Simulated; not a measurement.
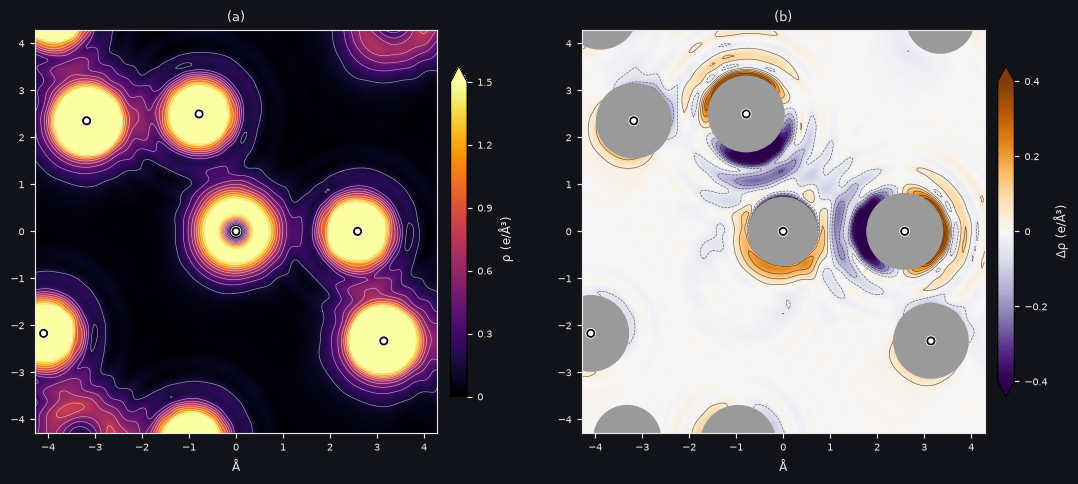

A point defect in Ga2AsP, in a 64-site supercell (relaxed): (a) valence pseudo-density and (b) its difference from the perfect crystal, on a plane through the defect site (centre) and two of its neighbours; periodic copies of the defect may show near the edges. Circles mark nuclei; grey discs cover the cores in (b).

Host space group R3m; k mesh 2×1×1, Gaussian smearing of 0.05 eV; spin-polarised. The host cell comes from a database of computed structures, not from a measurement. Periodic copies of the defect are only 7.9 Å apart, so its states may overlap. The defect started at one place with small seeded moments; other sites and spin states weren't tried.

All numbers below come from DFT PBE, scalar-relativistic, plane waves, PAW.

Which defect is it: Cl on an arsenic site, a phosphorus vacancy or a gallium vacancy?

Answer. Cl on an arsenic site: the site holds an atom whose density differs from that of its host twins. Counted by group (filled d shells left out), the cell holds 2 valence electrons more than the perfect one, and no moment.

Run times: 5.5 min (neutral defect) and 37 s (perfect supercell), on 8 threads of Arm Neoverse N1, with other jobs on the host.
